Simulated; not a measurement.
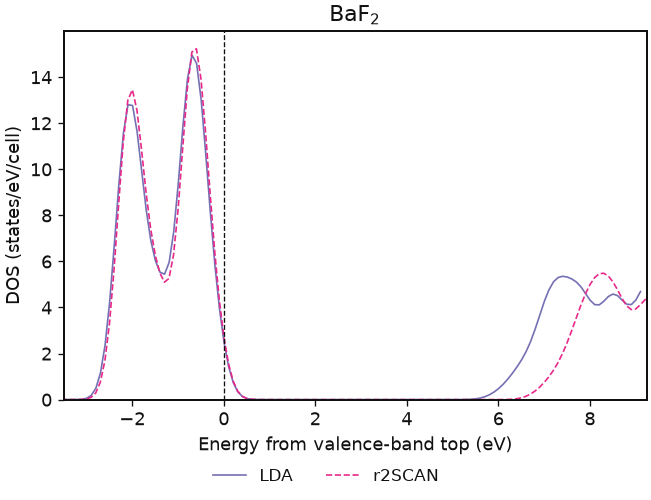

Total densities of states of BaF$_{2}$, space group P6_3/mmc, 6 atoms in the cell (a = 4.455 Å, c = 6.217 Å (hexagonal axes)), by two methods on the same cell. The DOS curves are built from the levels of the k mesh with Gaussians 0.55 eV wide, which also blur the band edges; ripples of that width can come from the mesh. Each is counted from its own valence-band top.

What changes from one method to the other?

LDA gives a gap of 5.69 eV and r2SCAN gives a gap of 6.67 eV.

Settings. LDA: all-electron LAPW, no spin polarisation, no spin-orbit coupling, 7×7×5 k mesh, Fermi-Dirac smearing of 0.05 eV. r2SCAN: all-electron LAPW, no spin polarisation, no spin-orbit coupling, 7×7×5 k mesh, Fermi-Dirac smearing of 0.05 eV.

Gaps are the smallest over all k points computed. The cell is at −3 GPa in r2SCAN and −8 GPa in LDA. Spin-orbit coupling is left out, which matters for Ba. LDA, GGA and most meta-GGA functionals understate gaps. The usual form of BaF2 is fluorite. r2SCAN: the mesh misses the band edges, which the band path finds closer together.

Wall times with 6 atoms in the input: LDA band structure, 17 s; r2SCAN band structure, 17 s. They ran on 4 threads of Arm Neoverse V2. Launch command: `dft run input.yaml --threads 4 --pin off --max-ram 12288MiB --backend cpu --events-out ev --progress --plain --runs-dir out`. This isn't a like-for-like benchmark. The hosts were shared, and the program was a development build.
